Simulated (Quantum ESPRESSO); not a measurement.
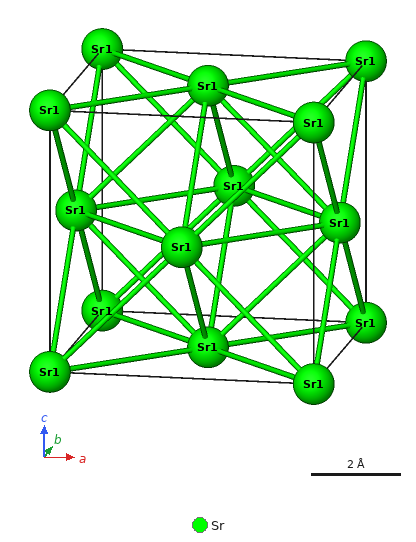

*The input geometry (ball-and-stick view of the cell 4 times as large as that of the calculation, set on its symmetry axes, seen slightly off an axis; atoms are numbered from 1 in the order of the input). An atom can appear more than once, as a periodic image.*

Near neighbours in the periodic cell (some may lie outside the picture): Sr has 12 Sr at 4.30 Å.

# Electronic-structure run of Sr

The run: band-structure run of Sr (Fm-3m, 1 atom in the cell). Method and program: Kohn-Sham DFT of a periodic cell, PBE, PseudoDojo 0.4.1 SR PBE standard, no spin polarisation (Quantum ESPRESSO 7.5).

The structure derives from an entry of the Crystallography Open Database.

**The program's output**
```
This program is part of the open-source Quantum ESPRESSO suite
     for quantum simulation of materials; please cite
         "P. Giannozzi et al., J. Phys.:Condens. Matter 21 395502 (2009);
         "P. Giannozzi et al., J. Phys.:Condens. Matter 29 465901 (2017);
         "P. Giannozzi et al., J. Chem. Phys. 152 154105 (2020);
          URL
     in publications or presentations arising from this work. More details at

     Message from routine setup:
     using ibrav=0 with symmetry is DISCOURAGED, use correct ibrav instead

     G-vector sticks info
     --------------------
     sticks:   dense  smooth     PW     G-vecs:    dense   smooth      PW
     Sum        1237    1237    367                28763    28763    4621

     Using Slab Decomposition

     bravais-lattice index     =            0
     lattice parameter (alat)  =       8.1306  a.u.
     unit-cell volume          =     380.0617 (a.u.)^3
     number of atoms/cell      =            1
     number of atomic types    =            1
     number of electrons       =        10.00
     number of Kohn-Sham states=           10
     kinetic-energy cutoff     =      68.0000  Ry
     charge density cutoff     =     272.0000  Ry
     scf convergence threshold =      2.0E-10
     mixing beta               =       0.5000
     number of iterations used =            8  plain     mixing
     Exchange-correlation= PBE
                           (   1   4   3   4   0   0   0)

     celldm(1)=   8.130608  celldm(2)=   0.000000  celldm(3)=   0.000000
     celldm(4)=   0.000000  celldm(5)=   0.000000  celldm(6)=   0.000000

     crystal axes: (cart. coord. in units of alat)
               a(1) = (   0.000000   0.707107   0.707107 )
               a(2) = (   0.707107   0.000000   0.707107 )
               a(3) = (   0.707107   0.707107   0.000000 )

     reciprocal axes: (cart. coord. in units 2 pi/alat)
               b(1) = ( -0.707107  0.707107  0.707107 )
               b(2) = (  0.707107 -0.707107  0.707107 )
               b(3) = (  0.707107  0.707107 -0.707107 )

     PseudoPot. # 1 for Sr read from file:
     Sr.upf
     Pseudo is Norm-conserving + core correction, Zval = 10.0
     Generated using ONCVPSP code by D. R. Hamann
     Using radial grid of 1834 points,  6 beta functions with:
                l(1) =   0
                l(2) =   0
                l(3) =   1
                l(4) =   1
                l(5) =   2
                l(6) =   2

     atomic species   valence    mass     pseudopotential
     Sr               10.00    87.62000     Sr( 1.00)

     48 Sym. Ops., with inversion, found

   Cartesian axes

     site n.     atom                  positions (alat units)
         1        Sr     tau(   1) = (   0.0000000   0.0000000   0.0000000  )

     number of k points=    29  Fermi-Dirac smearing, width (Ry)=  0.0037
                       cart. coord. in units 2pi/alat
        k(    1) = (   0.0000000   0.0000000   0.0000000), wk =   0.0039062
        k(    2) = (   0.0883883   0.0883883  -0.0883883), wk =   0.0312500
        k(    3) = (   0.1767767   0.1767767  -0.1767767), wk =   0.0312500
        k(    4) = (   0.2651650   0.2651650  -0.2651650), wk =   0.0312500
        k(    5) = (  -0.3535534  -0.3535534   0.3535534), wk =   0.0156250
        k(    6) = (   0.1767767   0.0000000   0.0000000), wk =   0.0234375
        k(    7) = (   0.2651650   0.0883883  -0.0883883), wk =   0.0937500
        k(    8) = (   0.3535534   0.1767767  -0.1767767), wk =   0.0937500
        k(    9) = (  -0.2651650  -0.4419417   0.4419417), wk =   0.0937500
        k(   10) = (  -0.1767767  -0.3535534   0.3535534), wk =   0.0937500
        k(   11) = (  -0.0883883  -0.2651650   0.2651650), wk =   0.0937500
        k(   12) = (   0.0000000  -0.1767767   0.1767767), wk =   0.0468750
        k(   13) = (   0.3535534   0.0000000   0.0000000), wk =   0.0234375
        k(   14) = (   0.4419417   0.0883883  -0.0883883), wk =   0.0937500
        k(   15) = (  -0.1767767  -0.5303301   0.5303301), wk =   0.0937500
        k(   16) = (  -0.0883883  -0.4419417   0.4419417), wk =   0.0937500
        k(   17) = (   0.0000000  -0.3535534   0.3535534), wk =   0.0468750
        k(   18) = (   0.5303301  -0.0000000   0.0000000), wk =   0.0234375
        k(   19) = (  -0.0883883  -0.6187184   0.6187184), wk =   0.0937500
        k(   20) = (   0.0000000  -0.5303301   0.5303301), wk =   0.0468750
        k(   21) = (  -0.7071068   0.0000000   0.0000000), wk =   0.0117188
        k(   22) = (   0.3535534   0.1767767   0.0000000), wk =   0.0937500
        k(   23) = (  -0.2651650  -0.4419417   0.6187184), wk =   0.1875000
        k(   24) = (  -0.1767767  -0.3535534   0.5303301), wk =   0.0937500
        k(   25) = (  -0.1767767  -0.5303301   0.7071068), wk =   0.0937500
        k(   26) = (  -0.0883883  -0.4419417   0.6187184), wk =   0.1875000
        k(   27) = (   0.0000000  -0.3535534   0.5303301), wk =   0.0937500
        k(   28) = (  -0.7071068   0.1767767  -0.0000000), wk =   0.0468750
        k(   29) = (  -0.7071068   0.3535534   0.0000000), wk =   0.0234375

     Dense  grid:    28763 G-vectors     FFT dimensions: (  45,  45,  45)

     Initial potential from superposition of free atoms

     starting charge       9.9917, renormalised to      10.0000
     Starting wfcs are    5 randomized atomic wfcs +    5 random wfcs

     Self-consistent Calculation

     iteration #  1     ecut=    68.00 Ry     beta= 0.50
     Davidson diagonalization with overlap
     ethr =  1.00E-02,  avg # of iterations =  8.1

     Threshold (ethr) on eigenvalues was too large:
     Diagonalizing with lowered threshold

     Davidson diagonalization with overlap
     c_bands:  2 eigenvalues not converged
     c_bands:  2 eigenvalues not converged
     ethr =  1.42E-05,  avg # of iterations =  9.9

     total energy              =     -68.46757810 Ry
     estimated scf accuracy    <       0.00131254 Ry

     iteration #  2     ecut=    68.00 Ry     beta= 0.50
     Davidson diagonalization with overlap
     ethr =  1.31E-05,  avg # of iterations =  1.3

     total energy              =     -68.46771891 Ry
     estimated scf accuracy    <       0.00032987 Ry

     iteration #  3     ecut=    68.00 Ry     beta= 0.50
     Davidson diagonalization with overlap
     ethr =  3.30E-06,  avg # of iterations =  1.8

     total energy              =     -68.46773307 Ry
     estimated scf accuracy    <       0.00000367 Ry

     iteration #  4     ecut=    68.00 Ry     beta= 0.50
     Davidson diagonalization with overlap
     ethr =  3.67E-08,  avg # of iterations =  3.1

     total energy              =     -68.46773465 Ry
     estimated scf accuracy    <       0.00000012 Ry

     iteration #  5     ecut=    68.00 Ry     beta= 0.50
     Davidson diagonalization with overlap
     ethr =  1.23E-09,  avg # of iterations =  2.3

     total energy              =     -68.46773468 Ry
     estimated scf accuracy    <       0.00000003 Ry

     iteration #  6     ecut=    68.00 Ry     beta= 0.50
     Davidson diagonalization with overlap
     ethr =  3.40E-10,  avg # of iterations =  1.2

     End of self-consistent calculation

          k = 0.0000 0.0000 0.0000 (  3647 PWs)   bands (ev):

   -31.6829 -13.5716 -13.5716 -13.5716   1.3578   7.2941   7.2941   7.2941
     8.7243   8.7243

          k = 0.0884 0.0884-0.0884 (  3605 PWs)   bands (ev):

   -31.6811 -13.5985 -13.5752 -13.5752   1.6012   6.9340   7.3973   7.3973
     8.5944   8.5944

          k = 0.1768 0.1768-0.1768 (  3602 PWs)   bands (ev):

   -31.6767 -13.6626 -13.5840 -13.5840   2.2798   6.2213   7.4402   7.4402
     8.6717   8.6717

          k = 0.2652 0.2652-0.2652 (  3609 PWs)   bands (ev):

   -31.6723 -13.7254 -13.5928 -13.5928   3.2161   5.4919   7.2421   7.2421
     9.2956   9.2956

          k =-0.3536-0.3536 0.3536 (  3600 PWs)   bands (ev):

   -31.6705 -13.7511 -13.5964 -13.5964   3.8616   4.9976   7.1398   7.1398
     9.7383   9.7383

          k = 0.1768 0.0000 0.0000 (  3615 PWs)   bands (ev):

   -31.6805 -13.5978 -13.5812 -13.5812   1.6819   6.8533   7.4508   7.4508
     8.1756   8.8499

          k = 0.2652 0.0884-0.0884 (  3609 PWs)   bands (ev):

   -31.6770 -13.6451 -13.5917 -13.5890   2.2160   6.3438   7.3609   7.5878
     8.0750   8.9932

          k = 0.3536 0.1768-0.1768 (  3596 PWs)   bands (ev):

   -31.6726 -13.7048 -13.6010 -13.6005   3.0854   5.7109   6.9564   7.4882
     8.7526   9.4650

          k =-0.2652-0.4419 0.4419 (  3602 PWs)   bands (ev):

   -31.6699 -13.7400 -13.6123 -13.6024   3.9771   5.0692   6.7951   7.3372
     9.5397   9.7621

          k =-0.1768-0.3536 0.3536 (  3609 PWs)   bands (ev):

   -31.6705 -13.7316 -13.6159 -13.5964   3.7208   5.2887   6.7949   7.3577
     9.1786   9.8904

          k =-0.0884-0.2652 0.2652 (  3605 PWs)   bands (ev):

   -31.6740 -13.6853 -13.6085 -13.5860   2.7724   5.9686   6.9971   7.5915
     8.3634   9.3836

          k = 0.0000-0.1768 0.1768 (  3601 PWs)   bands (ev):

   -31.6784 -13.6299 -13.5918 -13.5772   1.9913   6.5499   7.3162   7.6280
     8.1579   8.8491

          k = 0.3536 0.0000 0.0000 (  3591 PWs)   bands (ev):

   -31.6746 -13.6589 -13.6045 -13.6045   2.5765   6.0929   7.0653   7.9440
     7.9440   9.1812

          k = 0.4419 0.0884-0.0884 (  3589 PWs)   bands (ev):

   -31.6711 -13.6969 -13.6201 -13.6149   3.2881   5.7373   6.5050   8.0805
     8.5294   9.5511

          k =-0.1768-0.5303 0.5303 (  3595 PWs)   bands (ev):

   -31.6685 -13.7204 -13.6431 -13.6169   4.1968   5.2827   6.2135   7.9119
     9.1342   9.8266

          k =-0.0884-0.4419 0.4419 (  3597 PWs)   bands (ev):

   -31.6682 -13.7155 -13.6607 -13.6093   4.5148   5.1754   6.0598   7.7735
     9.2292   9.2386

          k = 0.0000-0.3536 0.3536 (  3599 PWs)   bands (ev):

   -31.6705 -13.7004 -13.6471 -13.5965   3.6048   5.8070   6.1932   7.7499
     8.5192   9.9515

          k = 0.5303-0.0000 0.0000 (  3599 PWs)   bands (ev):

   -31.6688 -13.7173 -13.6277 -13.6277   3.7378   5.5354   6.2098   8.8150
     8.8150   9.5647

          k =-0.0884-0.6187 0.6187 (  3591 PWs)   bands (ev):

   -31.6670 -13.7287 -13.6452 -13.6313   4.3258   5.3932   5.9533   8.8105
     9.2550   9.9034

          k = 0.0000-0.5303 0.5303 (  3580 PWs)   bands (ev):

   -31.6668 -13.7115 -13.6756 -13.6237   4.8900   5.2033   5.7719   8.3321
     8.7234   9.5565

          k =-0.7071 0.0000 0.0000 (  3572 PWs)   bands (ev):

   -31.6664 -13.7407 -13.6373 -13.6373   4.3555   5.3385   5.9594   9.7443
    10.0328  10.1240

          k = 0.3536 0.1768 0.0000 (  3598 PWs)   bands (ev):

   -31.6734 -13.6782 -13.6170 -13.5952   2.8508   5.9965   6.7852   7.9127
     8.1040   9.4487

          k =-0.2652-0.4419 0.6187 (  3594 PWs)   bands (ev):

   -31.6699 -13.7120 -13.6369 -13.6057   3.7576   5.5451   6.3435   7.7082
     8.8185   9.9567

          k =-0.1768-0.3536 0.5303 (  3600 PWs)   bands (ev):

   -31.6685 -13.7265 -13.6432 -13.6114   4.5170   4.9721   6.3031   7.5842
     9.2044   9.9812

          k =-0.1768-0.5303 0.7071 (  3603 PWs)   bands (ev):

   -31.6685 -13.7138 -13.6422 -13.6239   3.9956   5.5604   6.0511   8.2017
     8.9294   9.9888

          k =-0.0884-0.4419 0.6187 (  3600 PWs)   bands (ev):

   -31.6670 -13.7101 -13.6685 -13.6280   4.7934   5.2866   5.8343   7.7187
     9.2365  10.0433

          k = 0.0000-0.3536 0.5303 (  3589 PWs)   bands (ev):

   -31.6676 -13.7004 -13.6770 -13.6188   4.6082   5.5695   5.6482   7.7053
     9.1927   9.4108

          k =-0.7071 0.1768-0.0000 (  3596 PWs)   bands (ev):

   -31.6664 -13.7257 -13.6526 -13.6381   4.6352   5.4012   5.8334   8.1617
    10.1680  10.2372

          k =-0.7071 0.3536 0.0000 (  3636 PWs)   bands (ev):

   -31.6664 -13.6893 -13.6893 -13.6390   5.0503   5.5870   5.5870   7.1547
    10.0378  10.1938

     the Fermi energy is     4.9394 ev

!    total energy              =     -68.46773468 Ry
     estimated scf accuracy    <          1.6E-10 Ry
     smearing contrib. (-TS)   =      -0.00064929 Ry
     internal energy E=F+TS    =     -68.46708539 Ry

     The total energy is F=E-TS. E is the sum of the following terms:
     one-electron contribution =     -26.00088976 Ry
     hartree contribution      =      14.02540645 Ry
     xc contribution           =     -16.61774594 Ry
     ewald contribution        =     -39.87385614 Ry

     convergence has been achieved in   6 iterations

     Forces acting on atoms (cartesian axes, Ry/au):

     atom    1 type  1   force =     0.00000000    0.00000000    0.00000000

     Total force =     0.000000     Total SCF correction =     0.000000

     Computing stress (Cartesian axis) and pressure

          total   stress  (Ry/bohr**3)                   (kbar)     P=       -3.30
  -0.00002241  -0.00000000  -0.00000000           -3.30       -0.00       -0.00
  -0.00000000  -0.00002241  -0.00000000           -0.00       -3.30       -0.00
  -0.00000000  -0.00000000  -0.00002241           -0.00       -0.00       -3.30

=------------------------------------------------------------------------------=
   JOB DONE.
=------------------------------------------------------------------------------=
```

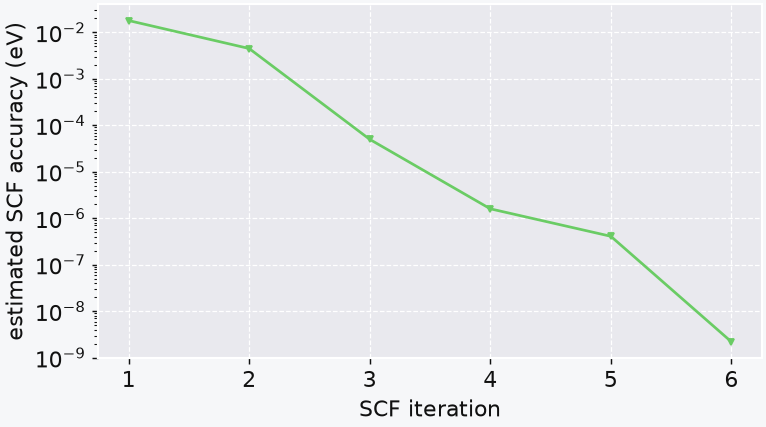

*Convergence of the self-consistent field: estimated SCF accuracy against the iteration.*

The field takes 6 iterations in all.

The run was set up as follows.

**Input**
```
&CONTROL
  calculation = 'scf'
  prefix = 'pwscf'
  outdir = './tmp'
  pseudo_dir = './pseudo'
  tprnfor = .true.
  tstress = .true.
  disk_io = 'low'
/
&SYSTEM
  ibrav = 0
  nat = 1
  ntyp = 1
  ecutwfc = 68
  nbnd = 10
  occupations = 'smearing'
  smearing = 'fd'
  degauss = 0.00367493
/
&ELECTRONS
  conv_thr = 2d-10
  electron_maxstep = 120
  mixing_beta = 0.5
/
ATOMIC_SPECIES
Sr    87.6200 Sr.upf
CELL_PARAMETERS angstrom
   0.0000000000    3.0423500000    3.0423500000
   3.0423500000    0.0000000000    3.0423500000
   3.0423500000    3.0423500000    0.0000000000
ATOMIC_POSITIONS crystal
Sr     0.0000000000    0.0000000000    0.0000000000
K_POINTS automatic
8 8 8 0 0 0
```

**File bands.in**
```
&CONTROL
  calculation = 'bands'
  prefix = 'pwscf'
  outdir = './tmp'
  pseudo_dir = './pseudo'
  disk_io = 'low'
  verbosity = 'high'
/
&SYSTEM
  ibrav = 0
  nat = 1
  ntyp = 1
  ecutwfc = 68
  nbnd = 10
  occupations = 'smearing'
  smearing = 'fd'
  degauss = 0.00367493
/
&ELECTRONS
  conv_thr = 1d-08
  electron_maxstep = 120
  mixing_beta = 0.5
  diago_full_acc = .true.
  startingwfc = 'random'
/
ATOMIC_SPECIES
Sr    87.6200 Sr.upf
CELL_PARAMETERS angstrom
   0.0000000000    3.0423500000    3.0423500000
   3.0423500000    0.0000000000    3.0423500000
   3.0423500000    3.0423500000    0.0000000000
ATOMIC_POSITIONS crystal
Sr     0.0000000000    0.0000000000    0.0000000000
K_POINTS crystal
60
 0.0000000000  0.0000000000  0.0000000000 1
 0.0625000000  0.0000000000  0.0625000000 1
 0.1250000000  0.0000000000  0.1250000000 1
 0.1875000000  0.0000000000  0.1875000000 1
 0.2500000000  0.0000000000  0.2500000000 1
 0.3125000000  0.0000000000  0.3125000000 1
 0.3750000000  0.0000000000  0.3750000000 1
 0.4375000000  0.0000000000  0.4375000000 1
 0.5000000000  0.0000000000  0.5000000000 1
 0.5000000000  0.0625000000  0.5625000000 1
 0.5000000000  0.1250000000  0.6250000000 1
 0.5000000000  0.1875000000  0.6875000000 1
 0.5000000000  0.2500000000  0.7500000000 1
 0.4375000000  0.3125000000  0.7500000000 1
 0.3750000000  0.3750000000  0.7500000000 1
 0.3375000000  0.3375000000  0.6750000000 1
 0.3000000000  0.3000000000  0.6000000000 1
 0.2625000000  0.2625000000  0.5250000000 1
 0.2250000000  0.2250000000  0.4500000000 1
 0.1875000000  0.1875000000  0.3750000000 1
 0.1500000000  0.1500000000  0.3000000000 1
 0.1125000000  0.1125000000  0.2250000000 1
 0.0750000000  0.0750000000  0.1500000000 1
 0.0375000000  0.0375000000  0.0750000000 1
 0.0000000000  0.0000000000  0.0000000000 1
 0.0625000000  0.0625000000  0.0625000000 1
 0.1250000000  0.1250000000  0.1250000000 1
 0.1875000000  0.1875000000  0.1875000000 1
 0.2500000000  0.2500000000  0.2500000000 1
 0.3125000000  0.3125000000  0.3125000000 1
 0.3750000000  0.3750000000  0.3750000000 1
 0.4375000000  0.4375000000  0.4375000000 1
 0.5000000000  0.5000000000  0.5000000000 1
 0.5250000000  0.4500000000  0.5250000000 1
 0.5500000000  0.4000000000  0.5500000000 1
 0.5750000000  0.3500000000  0.5750000000 1
 0.6000000000  0.3000000000  0.6000000000 1
 0.6250000000  0.2500000000  0.6250000000 1
 0.5833333333  0.2500000000  0.6666666667 1
 0.5416666667  0.2500000000  0.7083333333 1
 0.5000000000  0.2500000000  0.7500000000 1
 0.5000000000  0.2857142857  0.7142857143 1
 0.5000000000  0.3214285714  0.6785714286 1
 0.5000000000  0.3571428571  0.6428571429 1
 0.5000000000  0.3928571429  0.6071428571 1
 0.5000000000  0.4285714286  0.5714285714 1
 0.5000000000  0.4642857143  0.5357142857 1
 0.5000000000  0.5000000000  0.5000000000 1
 0.4821428571  0.4821428571  0.5357142857 1
 0.4642857143  0.4642857143  0.5714285714 1
 0.4464285714  0.4464285714  0.6071428571 1
 0.4285714286  0.4285714286  0.6428571429 1
 0.4107142857  0.4107142857  0.6785714286 1
 0.3928571429  0.3928571429  0.7142857143 1
 0.3750000000  0.3750000000  0.7500000000 1
 0.6250000000  0.2500000000  0.6250000000 1
 0.5937500000  0.1875000000  0.5937500000 1
 0.5625000000  0.1250000000  0.5625000000 1
 0.5312500000  0.0625000000  0.5312500000 1
 0.5000000000  0.0000000000  0.5000000000 1
```

Launched with:
```bash
OMP_NUM_THREADS=1 pw.x -in pw.in > pw.out
OMP_NUM_THREADS=1 pw.x -in bands.in > bands.out
```

**Results in brief**

- outcome: converged
- space group (tolerance 0.01 Å): Fm-3m (225)
- electrons treated: 10
- free energy: −931.5510 eV
- Fermi energy: 4.939 eV
- gap on the k-point mesh: none (metallic)
- pressure: −0.33 GPa
- largest force (length of the vector): under 0.001 eV/Å
- hardware: 1 thread of Arm Neoverse V2, 24 GiB of memory available, shared host
- wall time: 42 s
- peak memory: 0.09 GiB

**Notes**

Notes on the run: eigenvalues not converged.
